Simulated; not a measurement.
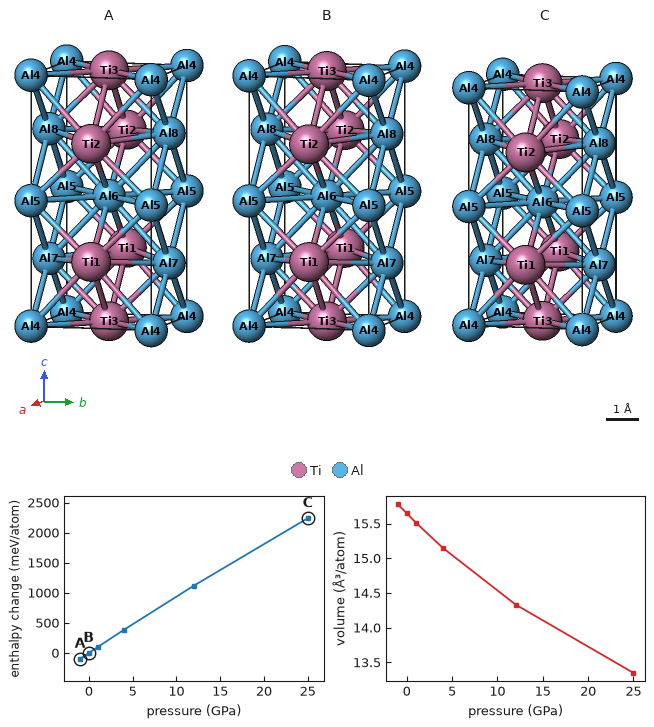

Members of a series of calculations on crystalline Ti₃Al₅ (set up in Pmmm), marked on the first curve. A ball-and-stick model of the cell of the calculation, seen slightly off an axis.

The calculation used DFT PBEsol, scalar-relativistic, plane waves, PAW. (plane-wave cutoff 420 eV; k-point mesh 10 × 10 × 6; occupations gaussian; smearing width 0.1 eV; no spin polarisation)

Q: Describe the series.

A: The structure is relaxed at several pressures. A (pressure −1.0 GPa): enthalpy change −98.1 meV/atom, volume 15.78 Å³ per atom. B (pressure 0.0 GPa): enthalpy change 0.0 meV/atom, volume 15.65 Å³ per atom. C (pressure 25.0 GPa): enthalpy change 2240 meV/atom, volume 13.35 Å³ per atom. The rest compares A with C. Cell: a 3.895 → 3.692 Å (−5.2 %), b 4.014 → 3.783 Å (−5.7 %), c 8.074 → 7.646 Å (−5.3 %). Volume −15.4 %. Among the bonded contacts that change: Al–Al 2.896 → 2.716 Å, Al–Al 2.856 → 2.684 Å, Al–Ti 2.932 → 2.763 Å.

Run times: 6 of the runs behind this (inputs of 8 atoms) took 54 to 78 s of wall time each (median 57 s), on 2 threads of AMD EPYC 7R43 (Zen 3) or Arm Neoverse V1. Of these: PBEsol cell relaxation, 78 s. The hosts were shared, and the program was a development build.
